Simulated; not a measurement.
WO₂

Input

```
crystal:
  lattice:
    - [3.2125574343, 0.0, 0.0]
    - [0.0, 4.837014, 0.0]
    - [-3.1778773065, 0.0, 4.8044465663]
  atoms:
    - { symbol: W, position: [0.0, 0.5, 0.0] }
    - { symbol: W, position: [0.0, 0.0, 0.5] }
    - { symbol: O, position: [0.707661, 0.697736, 0.2040495] }
    - { symbol: O, position: [0.292339, 0.197736, 0.2959505] }
    - { symbol: O, position: [0.292339, 0.302264, 0.7959505] }
    - { symbol: O, position: [0.707661, 0.802264, 0.7040495] }
basis:
  ecutwfc: 420
kpoints:
  mp_grid: { grid: [14, 8, 8] }
hamiltonian:
  xc: pbe
scf:
  occupations: { method: gaussian, width: 0.1 }
output:
  forces: true
  stress: true
  eigenvalues: true
  populations: true
  write_density: true
  write_potential: true
  elf: true
  volumetric_format: npy
```

Command:

```sh
dft run input.yaml --threads 1 --pin off --max-ram 2560MiB --backend cpu --events-out ev --progress --plain --runs-dir out
```

Below, planes, directions and counts refer to the conventional cell (a = 3.21 Å, b = 4.84 Å, c = 5.76 Å, α = 90.00°, β = 123.48°, γ = 90.00°).

Space group P2₁/c; a cell that goes back to a database of computed crystals (as listed there, or changed since), not necessarily the ambient phase; computed pressure about −19 GPa in this cell.

Computed with DFT PBE, scalar-relativistic, plane waves, PAW.

In a PAW calculation such maps are meaningful between the atoms, not at the nuclei.

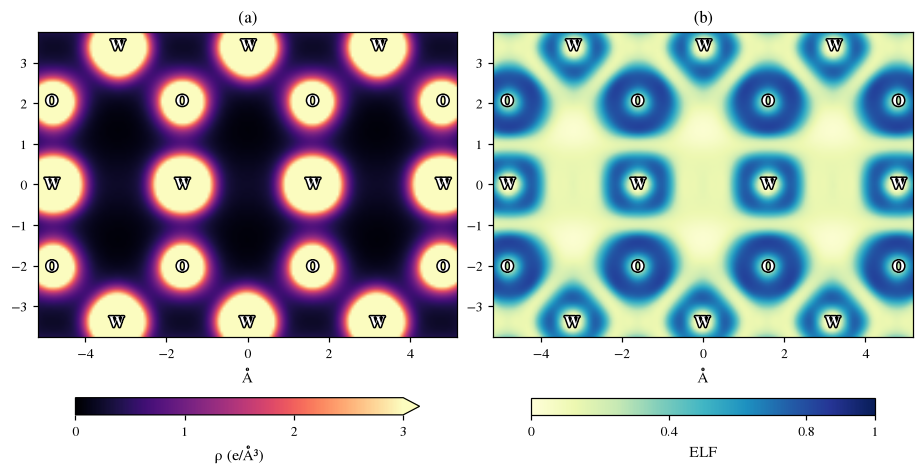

Figure 1. (a) valence electron density; (b) ELF on the (011̄) plane of the conventional cell.

Q: Describe what can be read from this map.

A: The section cuts through W and O sites.
W–O (2.04 Å): ρ is about 0.77 e/Å³ halfway; the ELF peaks at about 0.85 in the valence shell of O, 0.6 Å from its nucleus, and drops to about 0.20 between the two atoms.
W–O (2.13 Å): ρ at the midpoint is about 0.62 e/Å³; the ELF peaks at about 0.85 in the valence shell of O, 0.6 Å from its nucleus, and is about 0.15 at the midpoint.
Between the atoms the lowest density in this plane is 0.06 e/Å³.
The features right at W lie inside the PAW spheres, where the map follows smoothed inner orbitals and isn't to be read closely.

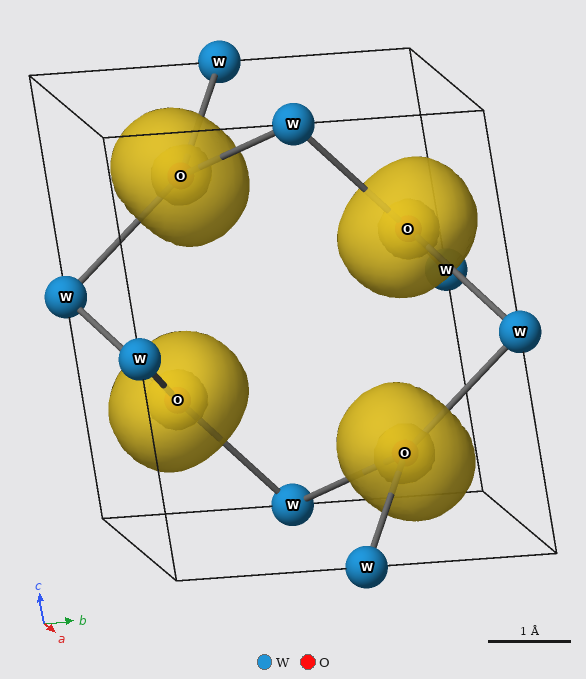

Figure 2. Isosurface of the ELF at 0.7 (yellow), seen slightly off an axis. Only the valence region is drawn (cores and ρ < 0.01 e/Å³ removed). Sticks mark near contacts.

Q: Identify the bonds, lone pairs and shells in this picture.

A: The ELF exceeds this value in four regions wrapped around O (the valence shell of each), counted in one cell of 6 atoms. Any copies at cell faces, edges or corners count once. Along the contacts the grid gives the following. W–O (2.10 Å): the ELF peaks at about 0.85 in the valence shell of O, 0.6 Å from its nucleus, and is about 0.15 at the midpoint.

Q: Metal or insulator at this level of theory?

A: It has no gap at the Fermi level in this calculation; for some compounds with open d or f shells that is a failure of the functional, or of the magnetic order tried, and not a property.

The PBE single point behind this (6 atoms in its input) took 40 s of wall time on one thread of Intel Xeon at 2.7 GHz, with a peak memory of 0.71 GiB. The host was shared, and the program was a development build.
